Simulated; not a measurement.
## Single-point calculation of Ba$_{2}$LaSbO$_{6}$

- system: Ba$_{2}$LaSbO$_{6}$ (Fm-3m, 10 atoms in the cell)
- method: DFT, PBE, plane waves, PAW, no spin polarisation

The structure derives from a Materials Project entry.

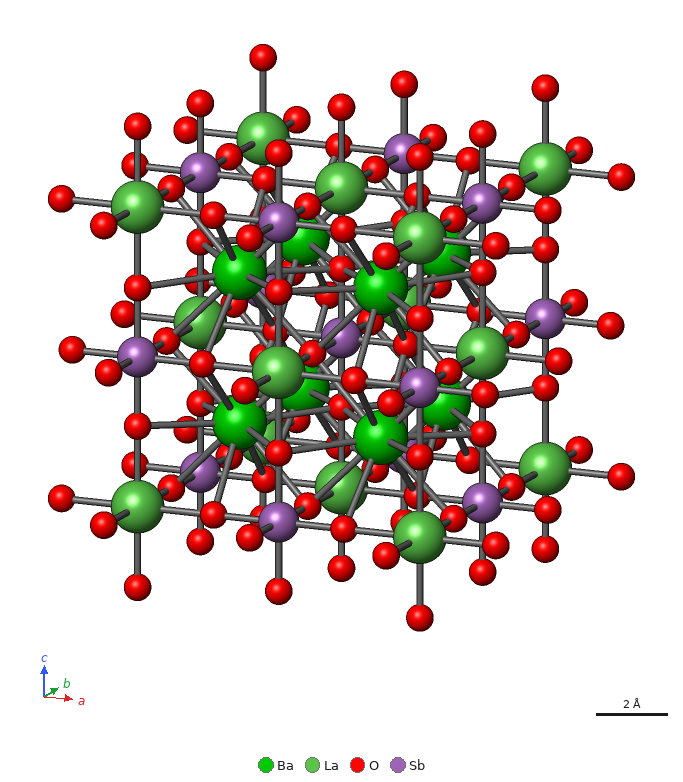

**Figure 1.** The input geometry (ball-and-stick view of the cell 4 times as large as that of the calculation, set on its symmetry axes, seen slightly off an axis; bonded neighbours outside the cell are drawn too).

## Results in brief

| quantity | value |
| --- | --- |
| outcome | converged |
| space group (tolerance 0.01 Å) | Fm-3m (225) |
| electrons treated | 82 |
| free energy | −28049.2411 eV |
| Fermi energy | 10.771 eV |
| gap on the k-point mesh | 3.90 eV |
| pressure | −0.05 GPa |
| largest force (length of the vector) | 0.004 eV/Å |
| hardware | 8 threads of Intel Xeon @ 2.50GHz (Skylake/Cascade Lake), 189 GiB of memory available, shared host |
| wall time | 10 s (CPU time 14 s) |
| peak memory | 0.71 GiB |

## Notes

Settings chosen away from the usual ones: scf.mixing.preconditioner set to resta; scf.occupations.width set to 0.1 (from 0.02).

## Input
```yaml
crystal:
  lattice:
    - [0.0, 4.3670271206, 4.3670271206]
    - [4.3670271206, 0.0, 4.3670271206]
    - [4.3670271206, 4.3670271206, 0.0]
  atoms:
    - { symbol: Ba, position: [0.25, 0.25, 0.25] }
    - { symbol: Ba, position: [0.75, 0.75, 0.75] }
    - { symbol: La, position: [0.0, 0.0, 0.0] }
    - { symbol: O, position: [0.7309259023, 0.2690740977, 0.2690740977] }
    - { symbol: O, position: [0.2690740977, 0.7309259023, 0.7309259023] }
    - { symbol: O, position: [0.2690740977, 0.7309259023, 0.2690740977] }
    - { symbol: O, position: [0.7309259023, 0.2690740977, 0.7309259023] }
    - { symbol: O, position: [0.2690740977, 0.2690740977, 0.7309259023] }
    - { symbol: O, position: [0.7309259023, 0.7309259023, 0.2690740977] }
    - { symbol: Sb, position: [0.5, 0.5, 0.5] }
basis:
  ecutwfc: 420
kpoints:
  mp_grid: { grid: [4, 4, 4] }
hamiltonian:
  xc: pbe
scf:
  occupations: { method: gaussian, width: 0.1 }
  mixing: { preconditioner: resta }
output:
  forces: true
  eigenvalues: true
  stress: true
```

Launched with:
```bash
dft run input.yaml --threads 8 --pin off --max-ram 14336MiB --backend cpu --events-out ev --progress --plain --runs-dir out
```

## Output
```
Engine: dft, x86_64-unknown-linux-gnu
Pseudopotentials: kind: paw
Pseudopotential: Ba, paw, valence charge 10, recommended cutoff 420 eV (normal), Ba.paw
Pseudopotential: La, paw, valence charge 11, recommended cutoff 420 eV (normal), La.paw
Pseudopotential: O, paw, valence charge 6, recommended cutoff 420 eV (normal), O.paw
Pseudopotential: Sb, paw, valence charge 15, recommended cutoff 420 eV (normal), Sb.paw
Functional definition: PBE
  parameter kappa = 0.804
  parameter beta = 0.06672455060314922
  exchange = pbe_x(kappa = kappa, mu = beta*pi^2/3)
  correlation = pbe_c(beta = beta)
Crystal: 10 atoms, lattice volume = 166.567 Å³
Basis set: ecut = 420 eV, 3287 PW (Γ), exchange–correlation on 90×90×90 points (8 copies of the dense FFT grid, shifted against one another)
Bands: 51, of which v1, the nominal top of the filled ones, is band 41 counted from 1 (40 counted from 0)
Symmetry: 48 space group operations
Space group: Fm-3m (ITA 225), of the structure as read, at distance tolerance 5.5e-5 Å
k-points: 8 of 64
Non-local potential: Ba, projectors of the file, l = 0: 3, l = 1: 2, l = 2: 2, l = 3: 2
Non-local potential: La, projectors of the file, l = 0: 3, l = 1: 2, l = 2: 2, l = 3: 3
Non-local potential: O, projectors of the file, l = 0: 2, l = 1: 2, l = 2: 1
Non-local potential: Sb, projectors of the file, l = 0: 2, l = 1: 2, l = 2: 2, l = 3: 2
PAW form: soft (Blöchl's): semilocal exchange-correlation on the pseudo side does not see the compensation charge
PAW one-centre angular grid: Ba, 194 points (default); XC on 64 Gauss nodes
PAW one-centre angular grid: La, 590 points (default); XC on 64 Gauss nodes
PAW one-centre angular grid: O, 110 points (default); XC on 64 Gauss nodes
PAW one-centre angular grid: Sb, 590 points (default); XC on 64 Gauss nodes
Initial density: superposition of atomic densities (neutral atoms: chi_scale 0, normalization atom), corrected by the library's trained network
Initial wavefunctions: pseudopotential atomic-orbital guess
Functional: x = pbe(κ = 0.804, μ = 0.2195149727645171), c = pbe(β = 0.06672455060314922)
SCF iter   1: F=—  HF=-28049.240624 eV  |F-HF|=—  |Δ(HF+E_count)|=         —  Δρ=8.92e-4  dr2=7.48e-4  ethr=1.77e-3  ⟨swp⟩=7.8  Hψ=1925  notcnv=0
preconditioner: resta → Resta (q_TF=auto, 2.424 Å⁻¹)  ε∞=4.4, the Penn estimate 4.393599316638143  [insulator: Δε(μ)=3.897 eV  Ē_g=12.688 eV  σ=0.100 eV  W_gap=1.00  ℏωp=23.4 eV]
SCF iter   2: F=—  HF=-28049.240597 eV  |F-HF|=—  |Δ(HF+E_count)|=   2.65e-5  Δρ=5.26e-4  dr2=2.95e-4  ethr=9.12e-7  ⟨swp⟩=3.0  Hψ=948  notcnv=0
SCF iter   3: F=—  HF=-28049.240980 eV  |F-HF|=—  |Δ(HF+E_count)|=   3.82e-4  Δρ=2.49e-4  dr2=6.28e-5  ethr=3.60e-7  ⟨swp⟩=2.6  Hψ=692  notcnv=0
automatic band count: iteration 3 solves 50 bands in place of 51: the levels show a gap, and the empty bands left out lie too high to hold charge; the band table lists the bands solved (type scf.n_extra_bands for more)
SCF iter   4: F=—  HF=-28049.241139 eV  |F-HF|=—  |Δ(HF+E_count)|=   1.60e-4  Δρ=1.44e-4  dr2=3.61e-5  ethr=7.65e-8  ⟨swp⟩=2.0  Hψ=635  notcnv=0
SCF iter   5: F=—  HF=-28049.241136 eV  |F-HF|=—  |Δ(HF+E_count)|=   3.65e-6  Δρ=2.90e-5  dr2=7.79e-7  ethr=4.41e-8  ⟨swp⟩=2.2  Hψ=568  notcnv=0
SCF iter   6: F=-28049.241137 eV  HF=-28049.241137 eV  |F-HF|=8.39e-9  |Δ(HF+E_count)|=   6.89e-7  Δρ=4.26e-6  dr2=3.54e-8  ethr=1.22e-10  ⟨swp⟩=8.6  Hψ=2184  notcnv=0
SCF 1 converged in 6 iterations: F = -28049.241137 eV  dr2 = 3.54e-8
  greatest PAW one-centre occupation: 0.997 electrons in one spin orbital (limit 2), on the Sb atom at site 9 (counted from 0), in its partial waves of l = 2
```

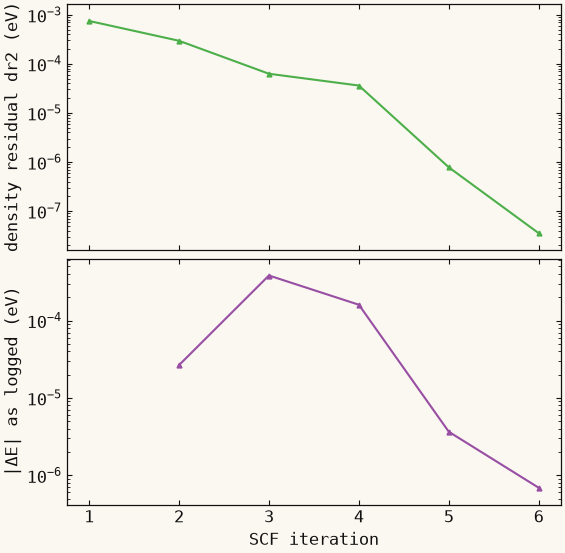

**Figure 2.** Convergence of the self-consistent field: density residual dr2 and size of the energy change against the SCF iteration. The residual falls at every step.

```
SCF converged after 6 iterations
Free energy (F): -28049.241137 eV
Harris-Foulkes:  -28049.241137 eV  (|F-HF|=8.39e-9)
Internal energy: -28049.241137 eV  (E = F + TS)
E sigma→0 (E₀):  -28049.241137 eV
Fermi energy:    10.771166 eV
--- Per-component energies (eV) ---
  E_band       = -189.027375
  E_kinetic    = 1792.335229
  E_local      = -4842.770824  (includes V_loc(G=0)·N_el)
  E_nonlocal   = 868.894628
  E_hartree    = 1969.112591
  E_xc         = -1061.730884
  E_vxc        = -1086.923782  (∫ρ·V_xc dr)
  E_paw        = -21400.678401  (= ΣΔE_a)
  E_vpaw       = -858.812001  (= ΣTr[D̂ρ^β])
  E_aug_tail   = 0.014519  (compensation charges beyond the density's cutoff)
  E_ewald      = -5374.417995
  E_smearing   = -0.000000  (= −TS)
  E_closure    = -0.000000  (closes the sum)
  Σ components = -28049.241137   (vs F -28049.241137, Δ=0.00e0)
--- Forces (eV/Å), atoms counted from 1 ---
  atom   1  Ba     0.00000000     0.00000000     0.00000000
  atom   2  Ba     0.00000000     0.00000000     0.00000000
  atom   3  La    -0.00000000     0.00000000     0.00000000
  atom   4  O      0.00398046    -0.00000000     0.00000000
  atom   5  O     -0.00398046     0.00000000     0.00000000
  atom   6  O      0.00000000     0.00398046    -0.00000000
  atom   7  O      0.00000000    -0.00398046    -0.00000000
  atom   8  O      0.00000000    -0.00000000     0.00398046
  atom   9  O      0.00000000     0.00000000    -0.00398046
  atom  10  Sb     0.00000000    -0.00000000    -0.00000000
  max |Σ_I F_I| component: 2.46e-17 eV/Å
--- Stress (GPa, compression-positive) ---
       -0.049690      -0.000000       0.000000
       -0.000000      -0.049690       0.000000
        0.000000      -0.000000      -0.049690
  P = ⅓ Tr σ = -0.0497 GPa (-0.497 kbar)
--- Band table (eV; the first three rows and the last of 8) ---
  k-point 0: bands = ["-20.5004", "-19.0988", "-19.0988", "-18.9285", "-18.9285", "-18.9285", "-16.9338", "-16.8692", "-8.4964", "-7.9360", "-7.9360", "-7.9360", "-6.7267", "-6.7267", "-3.9273", "-3.9273", "-3.9273", "-2.3416", "-2.3416", "-2.3416", "-1.9558", "-1.9558", "-1.9558", "1.6887", "5.9235", "5.9235", "5.9235", "6.8069", "6.8069", "6.8069", "6.8375", "6.8375", "7.8604", "7.8604", "7.8604", "8.1190", "8.1190", "8.1190", "8.8174", "8.8174", "8.8174", "12.7221", "13.2511", "13.2511", "13.9634", "13.9634", "13.9634", "14.0959", "14.0959", "14.0959"]
  k-point 1: bands = ["-20.4989", "-19.0989", "-19.0989", "-18.9286", "-18.9284", "-18.9284", "-16.9249", "-16.8780", "-8.7508", "-7.8101", "-7.8101", "-7.6226", "-6.9845", "-6.9845", "-4.1213", "-3.7169", "-3.7169", "-2.2653", "-2.2653", "-2.1690", "-1.9933", "-1.9933", "-1.9737", "2.1011", "5.1714", "5.1714", "5.4319", "6.6648", "6.8392", "6.8392", "7.5152", "7.5152", "7.5714", "7.6286", "7.6286", "7.9729", "8.1393", "8.1393", "8.6253", "8.6253", "8.6766", "13.2683", "13.7236", "13.7236", "13.9939", "14.2331", "14.2331", "14.3853", "14.4654", "14.4654"]
  k-point 2: bands = ["-20.4975", "-19.0990", "-19.0990", "-18.9288", "-18.9284", "-18.9284", "-16.9026", "-16.9002", "-8.9167", "-7.4644", "-7.4644", "-7.4454", "-7.4454", "-7.3766", "-4.3567", "-3.5185", "-3.5185", "-2.1251", "-2.1251", "-2.0951", "-2.0951", "-1.9671", "-1.9621", "2.5723", "4.7256", "4.7256", "4.8573", "6.6226", "6.9435", "6.9435", "7.0091", "7.1635", "7.1635", "7.9555", "7.9555", "8.1690", "8.2674", "8.2674", "8.4523", "8.4727", "8.4727", "13.7238", "14.1727", "14.2454", "14.2454", "14.3334", "14.3334", "14.3735", "14.6621", "14.7185"]
  k-point 7: bands = ["-20.4971", "-19.0989", "-19.0979", "-18.9287", "-18.9287", "-18.9284", "-16.9012", "-16.9012", "-8.7897", "-7.9716", "-7.9716", "-7.4560", "-7.2070", "-6.6792", "-3.8249", "-3.8249", "-3.7856", "-2.0607", "-2.0607", "-2.0493", "-2.0416", "-1.9685", "-1.9676", "1.8164", "4.7427", "5.5685", "5.5685", "6.4796", "6.4796", "7.0876", "7.1237", "7.4280", "7.4280", "7.6131", "7.7247", "7.8053", "7.8536", "7.8536", "7.8886", "8.5394", "8.5394", "13.1842", "14.2546", "14.5447", "14.5447", "14.5447", "14.5869", "14.5869", "14.9145", "14.9294"]
```
